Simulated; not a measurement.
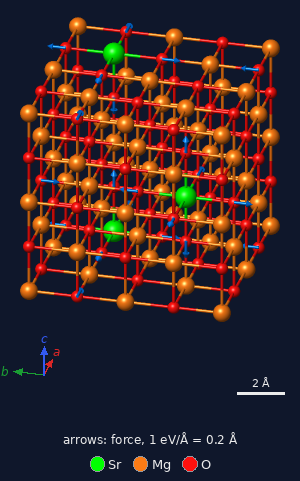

Starting geometry of a defect cell of composition SrMg15O16 with the computed forces as blue arrows. A ball-and-stick model of the conventional cell (2 times the calculation's cell) (origin shifted), seen from a free direction. Lengths and directions refer to the drawn axes.

Theory: DFT PBE, scalar-relativistic, plane waves, PAW. (plane-wave cutoff 420 eV; k-point mesh 2 × 2 × 2; occupations gaussian; smearing width 0.02 eV; mesh shifted by (0.5, 0.5, 0.5); no spin polarisation; atoms relaxed in a fixed cell; force threshold 0.03 eV/Å; at most 40 steps)

Question: Is this structure relaxed? If not, where do the atoms go?

Answer: It isn't relaxed: the largest force vector, on O atoms, is 4.10 eV/Å. The atoms end up moving mostly along the starting forces (cosine between the two patterns 0.95). After 3 geometry steps the energy has fallen by 2.086 eV per cell of the calculation. The largest force component goes from 4.1 to 0.0034 eV/Å. The largest moves, 0.16 Å, are those of O atoms. By element the largest moves are O 0.16 Å, Mg 0.05 Å. Sr stays in place. The cell stays as it was. Some distances before and after: O–Sr 2.127 → 2.291 Å, Mg–O 2.127 → 1.963 Å, Mg–Sr 3.008 → 3.061 Å, Mg–O 2.127 → 2.168 Å. Among the angles between lasting bonds that change: O–Mg–O 90.0° → 96.7°, Mg–O–Mg 180.0° → 173.3°, O–Mg–O 90.0° → 85.6°.

Limits of the set-up: the periodic images lie only 7.4 Å apart, so the values are limited by the cell's size.

Run time: the PBE relaxation behind this (32 atoms in its input) took 8.6 s of wall time on 8 threads of Arm Neoverse V1, with a peak memory of 0.78 GiB. The command was `dft run input.yaml --threads 8 --pin off --max-ram 16384MiB --backend cpu --events-out ev --progress --plain --runs-dir out`. The host was shared, and the program was a development build.
